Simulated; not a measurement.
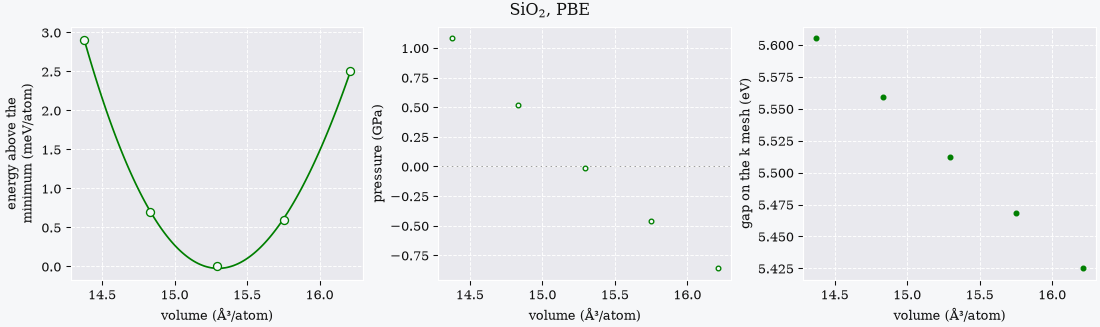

Plotted: energy above the minimum, pressure and gap on the k mesh against volume for SiO₂, space group P4_12_12 (No. 92).

Cell as given: a = 5.084 Å, b = 5.084 Å, c = 7.101 Å, α = 90.00°, β = 90.00°, γ = 90.00°; 12 atoms.

Method: third-order Birch-Murnaghan fit to density functional energies at scaled volumes of the given relaxed cell, shape and atoms relaxed at each volume; energies count from the fitted minimum; plane waves with PAW datasets, Γ-centred k mesh. Level: PBE, no spin polarisation.

- wave cutoff: 420 eV
- k mesh: 6×6×4
- occupations: Gaussian
- smearing width: 0.02 eV

Question: What equilibrium volume and bulk modulus follow from the curve?

Answer: A third-order Birch–Murnaghan fit gives V0 = 15.30 Å³/atom, B0 = 15.8 GPa.

Question: Read off the course of the pressure.

Answer: It falls from 1.08 GPa at volume 14.375 Å³/atom to −0.86 GPa at 16.211 Å³/atom, and changes sign near 15.28 Å³/atom.

Question: How does the gap on the k mesh respond?

Answer: It stays open and runs from 5.605 eV at volume 14.375 Å³/atom to 5.425 eV at 16.211 Å³/atom.

Wall-clock times with 12 atoms in the input, where recorded: PBE fixed-volume relaxation (4 runs), 63 to 71 s each on 4 threads of Intel Xeon at 2.5 GHz (Skylake/Cascade Lake); PBE cell relaxation, 79 s on 4 threads of Intel Xeon at 2.7 GHz. The times give a sense of scale, and aren't a controlled comparison. The hosts were shared, so the times are rough. The program was a development build.
